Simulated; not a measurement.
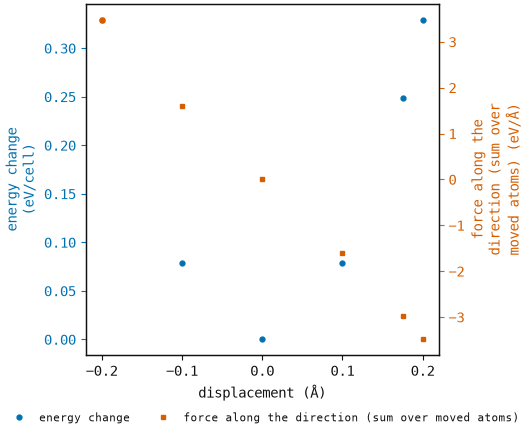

The picture above shows the energy change and force along the direction (sum over moved atoms) against displacement for BaGa₂H₂, space group P-3m1 (No. 164).

The given structure:
```
CELL_PARAMETERS angstrom
4.52860 0.00000 0.00000
-2.26430 3.92188 0.00000
0.00000 0.00000 4.89910
ATOMIC_POSITIONS crystal
Ba 0.00000 0.00000 0.00000
Ga 0.33333 0.66667 0.46800
Ga 0.66667 0.33333 0.53200
H 0.33333 0.66667 0.12320
H 0.66667 0.33333 0.87680
```

Calculation: all atoms of one element of a crystal moved along a line, all else fixed, by plane-wave density functional theory with PAW datasets, free energies less that of the undisturbed cell; scalar-relativistic. Level: r2SCAN, no spin polarisation.

wave cutoff 500 eV; k mesh 12×12×10; occupations Gaussian; smearing width 0.15 eV; k shift (0, 0, 0) (mesh steps); start as given; moved element Ga; direction (0, 0, −1) (Cartesian unit vector).

The points at displacement −0.15, −0.05, 0.1 and 0.2 follow from computed ones by symmetry.

The points at displacement −0.150 Å, −0.050 Å, 0.050 Å and 0.150 Å are left out of the plot. What values does the calculation give there?

```csv
displacement (Å),energy change (eV/cell),force along the direction (sum over moved atoms) (eV/Å)
-0.150,0.1808,2.49
-0.050,0.0195,0.78
0.050,0.0195,-0.78
0.150,0.1808,-2.49
```

Note: reference crystal is not relaxed.

Time and hardware: 6 of the runs behind this (r2SCAN single point; inputs of 5 atoms) took 50 s to 1.9 min of wall time each (median 1.7 min), on one thread of Arm Neoverse V1. Launch command: `dft run input.yaml --threads 1 --pin off --max-ram 2560MiB --backend cpu --events-out ev --progress --plain --runs-dir out`. The hosts were shared, and the program was a development build.
